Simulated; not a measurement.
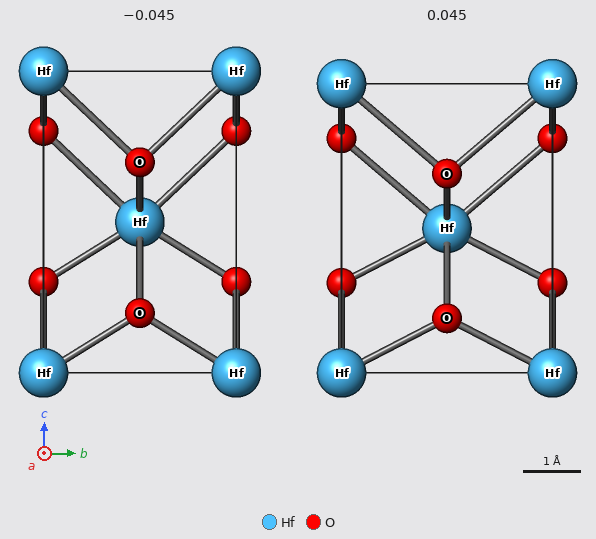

A crystal of HfO$_{2}$ (set up in P4_2/nmc), under biaxial strain in the a–b plane (c and atoms relaxed), with energies (extrapolated to zero smearing) counted from the relaxed crystal, which is the row at zero. The picture shows the first and the last member. The picture is a ball-and-stick view of the cell of the calculation, seen along the a axis.

Computed with an electronic-structure code: DFT r2SCAN, scalar-relativistic, plane waves, PAW. Set-up: plane-wave cutoff 500 eV; k-point mesh 6 × 6 × 6; occupations gaussian; smearing width 0.02 eV; no spin polarisation; force threshold 0.008 eV/Å.

| strain | energy (meV/atom) | a (Å) | c (Å) | band gap (eV) |
| --- | --- | --- | --- | --- |
| −0.045 | 91.66 | 3.416 | 5.346 | 5.20 |
| −0.03 | 39.86 | 3.470 | 5.289 | 5.25 |
| −0.015 | 9.73 | 3.523 | 5.241 | 5.28 |
| 0.0 | 0.00 | 3.577 | 5.203 | 5.26 |
| 0.015 | 9.29 | 3.630 | 5.171 | 4.99 |
| 0.03 | ? | ? | ? | ? |
| 0.045 | 79.32 | 3.738 | 5.125 | 4.35 |

**One row is withheld. What does the calculation give there?**

A parabola through three neighbouring rows (0.0, 0.015, 0.045) gives, with Lagrange weights, (−0.3333)(0.00) + (1.0000)(9.29) + (0.3333)(79.32) = 35.73 meV/atom. The calculation gives 36.20 meV/atom (a = 3.684 Å, c = 5.144 Å). The estimate is 0.47 meV/atom too low. For the gap a parabola through the rows 0.0, 0.015, 0.045 gives 4.69 eV, and the calculation 4.66 eV (semilocal gaps, lower than measured ones as a rule). From the first member to the last: Hf–Hf 3.416 → 3.738 Å, Hf–O 2.350 → 2.457 Å, Hf–O 2.010 → 2.104 Å.

The whole series:

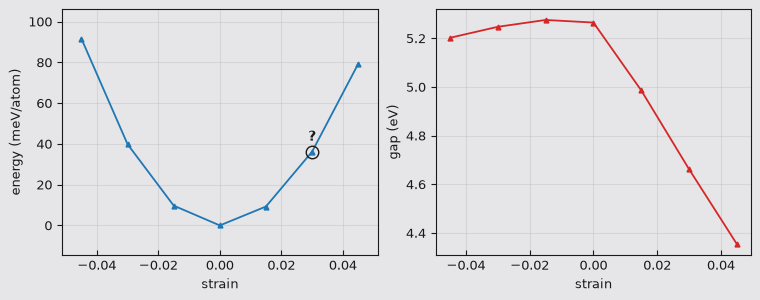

Wall time of the runs with 6 atoms in the input, where recorded: r2SCAN single point, 4.4 s on one thread of AMD EPYC 9R45 (Zen 5); r2SCAN cell relaxation (6 runs), 23 to 49 s each on one thread of Intel Xeon 6975P-C (Granite Rapids). Launch command: `dft run input.yaml --threads 1 --pin off --max-ram 2560MiB --backend cpu --events-out ev --progress --plain --runs-dir out`. The times give a sense of scale, and aren't a controlled comparison. The hosts were shared, and the program was a development build.
